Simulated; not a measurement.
**ZrS: density, localisation and related maps**

Input

```
crystal:
  lattice:
    - [0.0, 2.625, 2.625]
    - [2.625, 0.0, 2.625]
    - [2.625, 2.625, 0.0]
  atoms:
    - { symbol: Zr, position: [0.0, 0.0, 0.0] }
    - { symbol: S, position: [0.5404061018, 0.5, 0.5] }
basis:
  ecutwfc: 500
kpoints:
  mp_grid: { grid: [16, 16, 16] }
hamiltonian:
  xc: r2scan
scf:
  occupations: { method: gaussian, width: 0.15 }
output:
  forces: true
  stress: true
  eigenvalues: true
  write_density: true
  write_potential: true
  elf: true
  volumetric_format: npy
```

Run with:

```sh
dft run input.yaml --threads 1 --pin off --max-ram 2560MiB --backend cpu --events-out ev --progress --plain --runs-dir out
```

Below, planes, directions and counts refer to the conventional cell (a = 3.71 Å, b = 5.25 Å, c = 3.71 Å, α = 90.00°, β = 90.00°, γ = 90.00°).

Space group Imm2; changed on purpose from its base cell (all S atoms moved -0.150 Å, as atom 2 towards its neighbour atom 2 (S) at 3.712 A); not relaxed (largest force 0.8 eV/Å).

Theory: DFT r2SCAN, scalar-relativistic, plane waves, PAW.

Core electrons are frozen (PAW), and the valence fields are smoothed inside the atomic spheres.

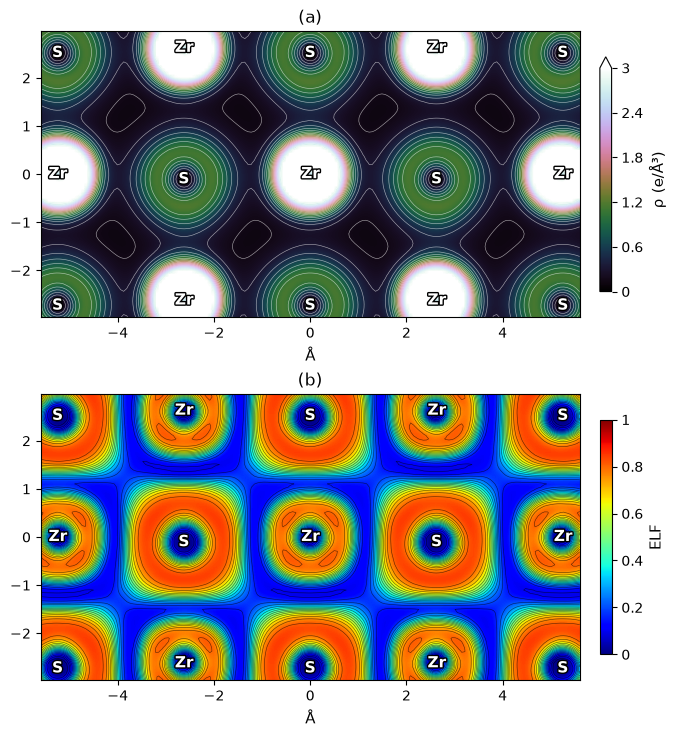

Figure 1. (a) valence pseudo-density; (b) electron localisation function on the (101̄) plane of the conventional cell.

### What do the fields say about this system?

The section cuts through Zr and S sites.
Zr–S (2.52 Å): ρ is about 0.42 e/Å³ halfway; the ELF peaks at about 0.85 in the valence shell of S, 0.8 Å from its nucleus, and is about 0.30 at the midpoint: no shared electron pair shows on this line.
Zr–S (2.63 Å): the density is about 0.33 e/Å³ at the midpoint; the ELF peaks at about 0.85 in the valence shell of S, 0.8 Å from its nucleus, and is about 0.25 at the midpoint; no localised pair shows between them.
Zr–S (2.73 Å): ρ is about 0.26 e/Å³ halfway; the ELF peaks at about 0.85 in the valence shell of S, 0.8 Å from its nucleus, and is about 0.20 at the midpoint (no shared electron pair shows on this line).
Between the atoms the lowest density in this plane is 0.12 e/Å³.
The features right at Zr lie inside the PAW spheres, where the map follows smoothed inner orbitals and isn't to be read closely.

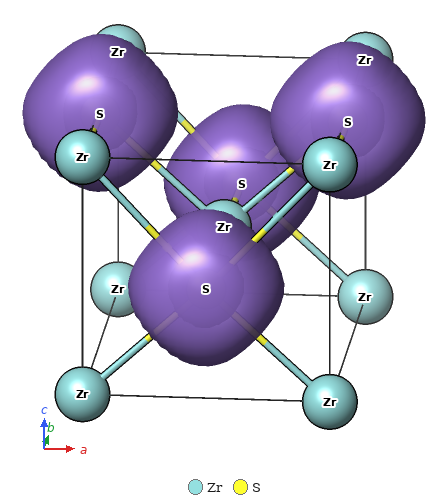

Figure 2. Isosurface of the ELF at 0.7 (purple), seen at an oblique angle. Core shells and regions of very low density are left out. Sticks mark near contacts.

### Where are the electrons localised?

The surface consists of two regions wrapped around S (the valence shell of each), counted in one cell of 4 atoms. Regions shared between cells count once.

### Does the calculation make it a metal, or give it a gap?

It has no gap at the Fermi level in this calculation.

The r2SCAN single point behind this (2 atoms in its input) took 2.7 min (wall time) on one thread of Intel Xeon at 2.5 GHz (Skylake/Cascade Lake), with a peak memory of 0.92 GiB. The host was shared, and the program was a development build.
